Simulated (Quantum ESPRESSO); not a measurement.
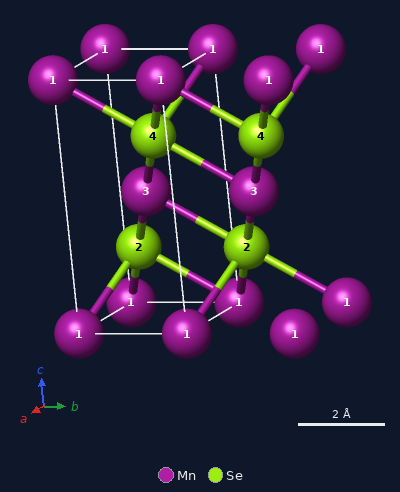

*The structure (ball-and-stick view of the reduced cell, repeated 1 × 2 × 1, seen slightly off an axis; atoms are numbered from 1 in the order of the input).*

Near neighbours in the crystal (not all of them lie inside the picture): Mn has 6 Se at 2.72 Å; Se has 6 Mn at 2.72 Å.

Run report: MnSe, projected density-of-states run (part 1 of 2)

- system: MnSe (4 atoms in the cell)
- method: Kohn-Sham DFT of a periodic cell, PBEsol, DFT+U, GBRV 1.5 PBEsol, spin-polarised (Quantum ESPRESSO 7.5)

The structure derives from an entry of the Crystallography Open Database.

**Input file**
```
&CONTROL
  calculation = 'scf'
  prefix = 'pwscf'
  outdir = './tmp'
  pseudo_dir = './pseudo'
  tprnfor = .true.
  tstress = .true.
  disk_io = 'low'
/
&SYSTEM
  ibrav = 0
  nat = 4
  ntyp = 4
  ecutwfc = 45
  ecutrho = 360
  nbnd = 33
  occupations = 'smearing'
  smearing = 'gaussian'
  degauss = 0.00367493
  nspin = 2
  starting_magnetization(1) = 0.3333
  starting_magnetization(2) = 0
  starting_magnetization(3) = -0.3333
  starting_magnetization(4) = -0
/
&ELECTRONS
  conv_thr = 1.6d-07
  electron_maxstep = 120
  mixing_beta = 0.3
  mixing_ndim = 12
/
ATOMIC_SPECIES
Mn1   54.9380 mn_pbesol_v1.5.uspp.F.UPF
Se1   78.9710 se_pbesol_v1.uspp.F.UPF
Mn2   54.9380 mn_pbesol_v1.5.uspp.F.UPF
Se2   78.9710 se_pbesol_v1.uspp.F.UPF
CELL_PARAMETERS angstrom
   0.0000000000    5.4479991600    5.4479991600
   2.7239995800    0.0000000000    2.7239995800
   2.7239995800    2.7239995800    0.0000000000
ATOMIC_POSITIONS crystal
Mn1    0.0000000000    0.0000000000    0.0000000000
Se1    0.2500000000    0.5000000000    0.5000000000
Mn2    0.5000000000    0.0000000000    0.0000000000
Se2    0.7500000000    0.5000000000    0.5000000000
K_POINTS automatic
3 3 3 0 0 0
HUBBARD {atomic}
U Mn1-3d 4.0
U Mn2-3d 4.0
```

**File nscf.in**
```
&CONTROL
  calculation = 'nscf'
  prefix = 'pwscf'
  outdir = './tmp'
  pseudo_dir = './pseudo'
  disk_io = 'low'
/
&SYSTEM
  ibrav = 0
  nat = 4
  ntyp = 4
  ecutwfc = 45
  ecutrho = 360
  nbnd = 33
  occupations = 'tetrahedra_opt'
  nspin = 2
  starting_magnetization(1) = 0.3333
  starting_magnetization(2) = 0
  starting_magnetization(3) = -0.3333
  starting_magnetization(4) = -0
/
&ELECTRONS
  conv_thr = 1d-08
  electron_maxstep = 120
  mixing_beta = 0.3
  mixing_ndim = 12
/
ATOMIC_SPECIES
Mn1   54.9380 mn_pbesol_v1.5.uspp.F.UPF
Se1   78.9710 se_pbesol_v1.uspp.F.UPF
Mn2   54.9380 mn_pbesol_v1.5.uspp.F.UPF
Se2   78.9710 se_pbesol_v1.uspp.F.UPF
CELL_PARAMETERS angstrom
   0.0000000000    5.4479991600    5.4479991600
   2.7239995800    0.0000000000    2.7239995800
   2.7239995800    2.7239995800    0.0000000000
ATOMIC_POSITIONS crystal
Mn1    0.0000000000    0.0000000000    0.0000000000
Se1    0.2500000000    0.5000000000    0.5000000000
Mn2    0.5000000000    0.0000000000    0.0000000000
Se2    0.7500000000    0.5000000000    0.5000000000
K_POINTS automatic
5 5 5 0 0 0
HUBBARD {atomic}
U Mn1-3d 4.0
U Mn2-3d 4.0
```

**File projwfc.in**
```
&PROJWFC
  prefix = 'pwscf'
  outdir = './tmp'
  filpdos = 'p'
  Emin = -6
  Emax = 19
  DeltaE = 0.05
/
```

Run as:
```bash
OMP_NUM_THREADS=1 pw.x -in pw.in > pw.out
OMP_NUM_THREADS=1 pw.x -in nscf.in > nscf.out
OMP_NUM_THREADS=1 projwfc.x -in projwfc.in > projwfc.out
```

**The program's output**
```
This program is part of the open-source Quantum ESPRESSO suite
     for quantum simulation of materials; please cite
         "P. Giannozzi et al., J. Phys.:Condens. Matter 21 395502 (2009);
         "P. Giannozzi et al., J. Phys.:Condens. Matter 29 465901 (2017);
         "P. Giannozzi et al., J. Chem. Phys. 152 154105 (2020);
          URL
     in publications or presentations arising from this work. More details at

     Message from routine setup:
     using ibrav=0 with symmetry is DISCOURAGED, use correct ibrav instead

     G-vector sticks info
     --------------------
     sticks:   dense  smooth     PW     G-vecs:    dense   smooth      PW
     Sum        2619    1319    389                62693    22293    3579

     Using Slab Decomposition

     bravais-lattice index     =            0
     lattice parameter (alat)  =      14.5596  a.u.
     unit-cell volume          =     545.6042 (a.u.)^3
     number of atoms/cell      =            4
     number of atomic types    =            4
     number of electrons       =        42.00
     number of Kohn-Sham states=           33
     kinetic-energy cutoff     =      45.0000  Ry
     charge density cutoff     =     360.0000  Ry
     scf convergence threshold =      1.6E-07
     mixing beta               =       0.3000
     number of iterations used =           12  plain     mixing
     Exchange-correlation= SLA  PW   PSX  PSC
                           (   1   4  10   8   0   0   0)
     Hubbard projectors: atomic
     Hubbard parameters of DFT+U (Dudarev formulation) in eV:
     U(Mn1-3d) =  4.0000
     U(Mn2-3d) =  4.0000

     Internal variables: lda_plus_u =T, lda_plus_u_kind = 0

     Internal variables: orbital_resolved =F, hub_pot_fix =F, apply_U = F

     celldm(1)=  14.559649  celldm(2)=   0.000000  celldm(3)=   0.000000
     celldm(4)=   0.000000  celldm(5)=   0.000000  celldm(6)=   0.000000

     crystal axes: (cart. coord. in units of alat)
               a(1) = (   0.000000   0.707107   0.707107 )
               a(2) = (   0.353553   0.000000   0.353553 )
               a(3) = (   0.353553   0.353553   0.000000 )

     reciprocal axes: (cart. coord. in units 2 pi/alat)
               b(1) = ( -0.707107  0.707107  0.707107 )
               b(2) = (  1.414214 -1.414214  1.414214 )
               b(3) = (  1.414214  1.414214 -1.414214 )

     PseudoPot. # 1 for Mn read from file:
     mn_pbesol_v1.5.uspp.F.UPF
     Pseudo is Ultrasoft + core correction, Zval = 15.0
     Generated by new atomic code, or converted to UPF format
     Using radial grid of  859 points,  6 beta functions with:
                l(1) =   0
                l(2) =   0
                l(3) =   1
                l(4) =   1
                l(5) =   2
                l(6) =   2
     Q(r) pseudized with  8 coefficients,  rinner =    0.950   0.950   0.950
                                                       0.950   0.950

     PseudoPot. # 2 for Se read from file:
     se_pbesol_v1.uspp.F.UPF
     Pseudo is Ultrasoft + core correction, Zval =  6.0
     Generated by new atomic code, or converted to UPF format
     Using radial grid of  877 points,  6 beta functions with:
                l(1) =   0
                l(2) =   0
                l(3) =   1
                l(4) =   1
                l(5) =   2
                l(6) =   2
     Q(r) pseudized with  8 coefficients,  rinner =    1.300   1.300   1.300
                                                       1.300   1.300

     PseudoPot. # 3 for Mn read from file:
     mn_pbesol_v1.5.uspp.F.UPF
     Pseudo is Ultrasoft + core correction, Zval = 15.0
     Generated by new atomic code, or converted to UPF format
     Using radial grid of  859 points,  6 beta functions with:
                l(1) =   0
                l(2) =   0
                l(3) =   1
                l(4) =   1
                l(5) =   2
                l(6) =   2
     Q(r) pseudized with  8 coefficients,  rinner =    0.950   0.950   0.950
                                                       0.950   0.950

     PseudoPot. # 4 for Se read from file:
     se_pbesol_v1.uspp.F.UPF
     Pseudo is Ultrasoft + core correction, Zval =  6.0
     Generated by new atomic code, or converted to UPF format
     Using radial grid of  877 points,  6 beta functions with:
                l(1) =   0
                l(2) =   0
                l(3) =   1
                l(4) =   1
                l(5) =   2
                l(6) =   2
     Q(r) pseudized with  8 coefficients,  rinner =    1.300   1.300   1.300
                                                       1.300   1.300

     atomic species   valence    mass     pseudopotential
     Mn1              15.00    54.93800     Mn( 1.00)
     Se1               6.00    78.97100     Se( 1.00)
     Mn2              15.00    54.93800     Mn( 1.00)
     Se2               6.00    78.97100     Se( 1.00)

     Starting magnetic structure
     atomic species   magnetization
     Mn1             0.333
     Se1             0.000
     Mn2            -0.333
     Se2            -0.000

      6 Sym. Ops. (no inversion) found

   Cartesian axes

     site n.     atom                  positions (alat units)
         1        Mn1    tau(   1) = (   0.0000000   0.0000000   0.0000000  )
         2        Se1    tau(   2) = (   0.3535534   0.3535534   0.3535534  )
         3        Mn2    tau(   3) = (   0.0000000   0.3535534   0.3535534  )
         4        Se2    tau(   4) = (   0.3535534   0.7071068   0.7071068  )

     number of k points=     6  Gaussian smearing, width (Ry)=  0.0037
                       cart. coord. in units 2pi/alat
        k(    1) = (   0.0000000   0.0000000   0.0000000), wk =   0.0370370
        k(    2) = (   0.4714045   0.4714045  -0.4714045), wk =   0.2222222
        k(    3) = (   0.9428090   0.0000000  -0.0000000), wk =   0.2222222
        k(    4) = (  -0.0000000  -0.9428090   0.9428090), wk =   0.2222222
        k(    5) = (  -0.2357023   0.2357023   0.2357023), wk =   0.0740741
        k(    6) = (   0.2357023   0.7071068  -0.2357023), wk =   0.2222222

     Dense  grid:    62693 G-vectors     FFT dimensions: (  90,  45,  45)

     Smooth grid:    22293 G-vectors     FFT dimensions: (  64,  32,  32)

     Check: negative core charge=   -0.000008
     Generating pointlists ...
     new r_m :   0.1458 (alat units)  2.1234 (a.u.) for type    1
     new r_m :   0.1458 (alat units)  2.1234 (a.u.) for type    2
     new r_m :   0.1458 (alat units)  2.1234 (a.u.) for type    3
     new r_m :   0.1458 (alat units)  2.1234 (a.u.) for type    4

     Initial potential from superposition of free atoms

     starting charge      40.9997, renormalised to      42.0000

     STARTING HUBBARD OCCUPATIONS:

     =================== HUBBARD OCCUPATIONS ===================
     ------------------------ ATOM    1 ------------------------
     Tr[ns(  1)] (up, down, total) =   5.00000  0.00000  5.00000
     Atomic magnetic moment for atom   1 =   5.00000
     SPIN  1
     eigenvalues:
       1.000  1.000  1.000  1.000  1.000
     eigenvectors (columns):
       1.000  0.000  0.000  0.000  0.000
       0.000  1.000  0.000  0.000  0.000
       0.000  0.000  1.000  0.000  0.000
       0.000  0.000  0.000  1.000  0.000
       0.000  0.000  0.000  0.000  1.000
     occupation matrix ns (before diag.):
       1.000  0.000  0.000  0.000  0.000
       0.000  1.000  0.000  0.000  0.000
       0.000  0.000  1.000  0.000  0.000
       0.000  0.000  0.000  1.000  0.000
       0.000  0.000  0.000  0.000  1.000
     SPIN  2
     eigenvalues:
       0.000  0.000  0.000  0.000  0.000
     eigenvectors (columns):
       1.000  0.000  0.000  0.000  0.000
       0.000  1.000  0.000  0.000  0.000
       0.000  0.000  1.000  0.000  0.000
       0.000  0.000  0.000  1.000  0.000
       0.000  0.000  0.000  0.000  1.000
     occupation matrix ns (before diag.):
       0.000  0.000  0.000  0.000  0.000
       0.000  0.000  0.000  0.000  0.000
       0.000  0.000  0.000  0.000  0.000
       0.000  0.000  0.000  0.000  0.000
       0.000  0.000  0.000  0.000  0.000
     ------------------------ ATOM    3 ------------------------
     Tr[ns(  3)] (up, down, total) =   0.00000  5.00000  5.00000
     Atomic magnetic moment for atom   3 =  -5.00000
     SPIN  1
     eigenvalues:
       0.000  0.000  0.000  0.000  0.000
     eigenvectors (columns):
       1.000  0.000  0.000  0.000  0.000
       0.000  1.000  0.000  0.000  0.000
       0.000  0.000  1.000  0.000  0.000
       0.000  0.000  0.000  1.000  0.000
       0.000  0.000  0.000  0.000  1.000
     occupation matrix ns (before diag.):
       0.000  0.000  0.000  0.000  0.000
       0.000  0.000  0.000  0.000  0.000
       0.000  0.000  0.000  0.000  0.000
       0.000  0.000  0.000  0.000  0.000
       0.000  0.000  0.000  0.000  0.000
     SPIN  2
     eigenvalues:
       1.000  1.000  1.000  1.000  1.000
     eigenvectors (columns):
       1.000  0.000  0.000  0.000  0.000
       0.000  1.000  0.000  0.000  0.000
       0.000  0.000  1.000  0.000  0.000
       0.000  0.000  0.000  1.000  0.000
       0.000  0.000  0.000  0.000  1.000
     occupation matrix ns (before diag.):
       1.000  0.000  0.000  0.000  0.000
       0.000  1.000  0.000  0.000  0.000
       0.000  0.000  1.000  0.000  0.000
       0.000  0.000  0.000  1.000  0.000
       0.000  0.000  0.000  0.000  1.000

     Number of occupied Hubbard levels =   10.0000

     Atomic wfc used for Hubbard projectors are NOT orthogonalized

     Starting wfcs are   34 randomized atomic wfcs

     Self-consistent Calculation

     iteration #  1     ecut=    45.00 Ry     beta= 0.30
     Davidson diagonalization with overlap
     ethr =  1.00E-02,  avg # of iterations =  4.8

     =================== HUBBARD OCCUPATIONS ===================
     ------------------------ ATOM    1 ------------------------
     Tr[ns(  1)] (up, down, total) =   4.89972  0.26599  5.16571
     Atomic magnetic moment for atom   1 =   4.63373
     SPIN  1
     eigenvalues:
       0.978  0.979  0.979  0.982  0.982
     eigenvectors (columns):
      -0.000 -0.050 -0.045 -0.176 -0.982
      -0.577 -0.170  0.797 -0.052 -0.019
       0.577 -0.775  0.251 -0.042  0.036
       0.000  0.045 -0.050 -0.982  0.176
       0.577  0.605  0.546 -0.010 -0.054
     occupation matrix ns (before diag.):
       0.982  0.000 -0.000  0.000  0.000
       0.000  0.979  0.000  0.000  0.000
      -0.000  0.000  0.979  0.000 -0.000
       0.000  0.000  0.000  0.982 -0.000
       0.000  0.000 -0.000 -0.000  0.979
     SPIN  2
     eigenvalues:
       0.025  0.025  0.025  0.095  0.095
     eigenvectors (columns):
       0.000 -0.025  0.018  0.789  0.613
      -0.577  0.080  0.812  0.003 -0.025
       0.577  0.743  0.337  0.024 -0.010
      -0.000  0.018  0.025 -0.613  0.789
       0.577 -0.663  0.475 -0.020 -0.016
     occupation matrix ns (before diag.):
       0.095 -0.001  0.001  0.000 -0.002
      -0.001  0.025  0.000 -0.002  0.000
       0.001  0.000  0.025 -0.002 -0.000
       0.000 -0.002 -0.002  0.095 -0.000
      -0.002  0.000 -0.000 -0.000  0.025
     ------------------------ ATOM    3 ------------------------
     Tr[ns(  3)] (up, down, total) =   0.26595  4.90048  5.16642
     Atomic magnetic moment for atom   3 =  -4.63453
     SPIN  1
     eigenvalues:
       0.025  0.025  0.025  0.095  0.095
     eigenvectors (columns):
       0.000  0.027 -0.016  0.738  0.674
      -0.577 -0.021 -0.816  0.006 -0.025
       0.577 -0.717 -0.390  0.024 -0.008
      -0.000 -0.016 -0.027 -0.674  0.738
       0.577  0.696 -0.426 -0.019 -0.017
     occupation matrix ns (before diag.):
       0.095 -0.001  0.001  0.000 -0.002
      -0.001  0.025  0.000 -0.002  0.000
       0.001  0.000  0.025 -0.002 -0.000
       0.000 -0.002 -0.002  0.095 -0.000
      -0.002  0.000 -0.000 -0.000  0.025
     SPIN  2
     eigenvalues:
       0.978  0.979  0.979  0.982  0.982
     eigenvectors (columns):
       0.000  0.035  0.031  0.706  0.706
       0.577  0.154 -0.801 -0.010  0.037
      -0.577  0.771 -0.267 -0.037  0.010
      -0.000 -0.031  0.035 -0.706  0.706
      -0.577 -0.616 -0.534  0.027  0.027
     occupation matrix ns (before diag.):
       0.982  0.000 -0.000  0.000  0.000
       0.000  0.979  0.001  0.000  0.001
      -0.000  0.001  0.979  0.000 -0.001
       0.000  0.000  0.000  0.982 -0.000
       0.000  0.001 -0.001 -0.000  0.979

     Number of occupied Hubbard levels =   10.3321

     total energy              =    -508.50692827 Ry
     estimated scf accuracy    <       0.95946548 Ry

     total magnetization       =     0.00 Bohr mag/cell
     absolute magnetization    =     9.54 Bohr mag/cell

     iteration #  2     ecut=    45.00 Ry     beta= 0.30
     Davidson diagonalization with overlap
     ethr =  2.28E-03,  avg # of iterations =  2.0

     total energy              =    -508.66011433 Ry
     estimated scf accuracy    <       0.05267069 Ry

     total magnetization       =     0.00 Bohr mag/cell
     absolute magnetization    =     9.56 Bohr mag/cell

     iteration #  3     ecut=    45.00 Ry     beta= 0.30
     Davidson diagonalization with overlap
     ethr =  1.25E-04,  avg # of iterations =  4.3

     negative rho (up, down):  2.655E-04 2.655E-04

     total energy              =    -508.67808538 Ry
     estimated scf accuracy    <       0.02024760 Ry

     total magnetization       =    -0.00 Bohr mag/cell
     absolute magnetization    =     9.51 Bohr mag/cell

     iteration #  4     ecut=    45.00 Ry     beta= 0.30
     Davidson diagonalization with overlap
     ethr =  4.82E-05,  avg # of iterations =  2.0

     negative rho (up, down):  3.146E-04 3.146E-04

     total energy              =    -508.67846491 Ry
     estimated scf accuracy    <       0.01003407 Ry

     total magnetization       =     0.00 Bohr mag/cell
     absolute magnetization    =     9.50 Bohr mag/cell
```

Time and hardware: the Quantum ESPRESSO run behind this (4 atoms in its input) took 2.8 min of wall time on one thread of Arm Neoverse V1. The host was shared with other jobs.
